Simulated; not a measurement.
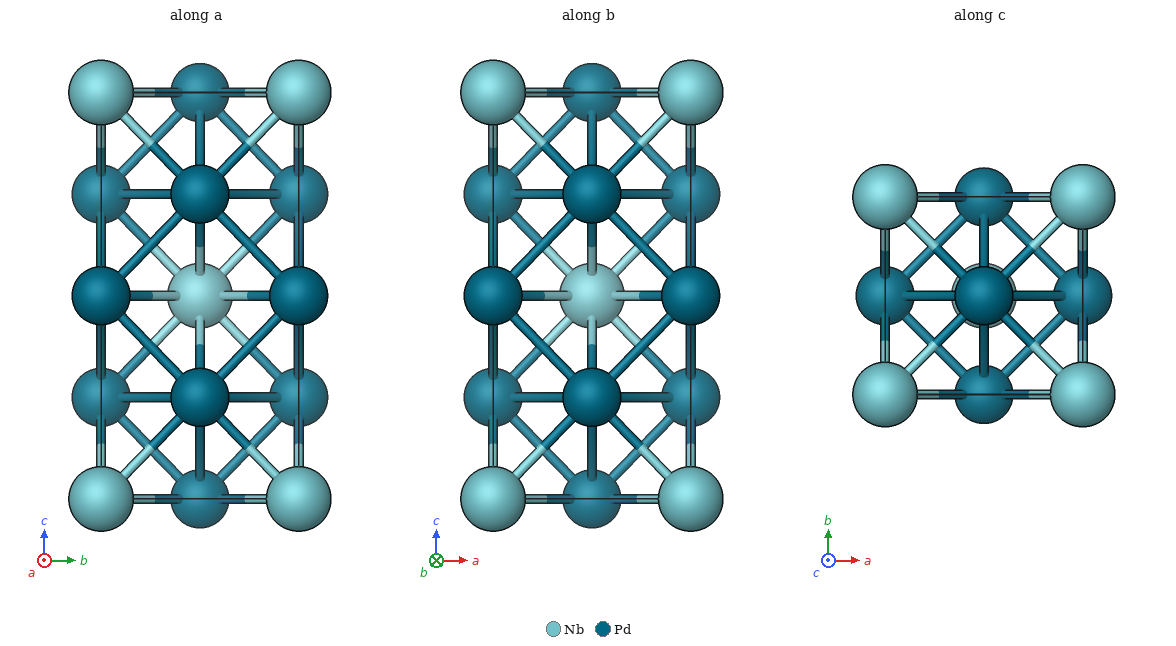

The crystal in a ball-and-stick representation, seen along the a axis, along the b axis and along the c axis. Lines trace the edges of the conventional unit cell.

Edges and angles: a = 3.87 Å, b = 3.87 Å, c = 7.96 Å, α = 90.00°, β = 90.00°, γ = 90.00°.

The composition is NbPd3.

### Which of the Bravais lattices applies?

Body-centred tetragonal.

### What is the Hermann-Mauguin symbol of the space group?

I4/mmm (No. 139), with Nb on 2a, Pd on 4d and Pd on 2b.

### Describe the environment of the Nb atoms.

Twelve Pd in a cuboctahedral arrangement at about 2.7 Å.

### Describe the bonded network.

The bonds build a three-dimensional framework.

It goes back to a structure as deposited in the Crystallography Open Database. Earlier steps of the study may have refined or changed the cell and positions. It was run through an electronic-structure code as a DFT input.

At this level of theory the cell isn't at rest (compressed, at 10 GPa), so its distances can differ from those at equilibrium, the more so the softer the solid.

Time and hardware: the PBE single point behind this (4 atoms in its input) needed 10 s on one thread (processor not recorded). The command was `dft run input.yaml --threads 1 --pin off --max-ram 1331MiB --backend cpu --events-out ev --progress --plain --runs-dir out`. The program was a development build.
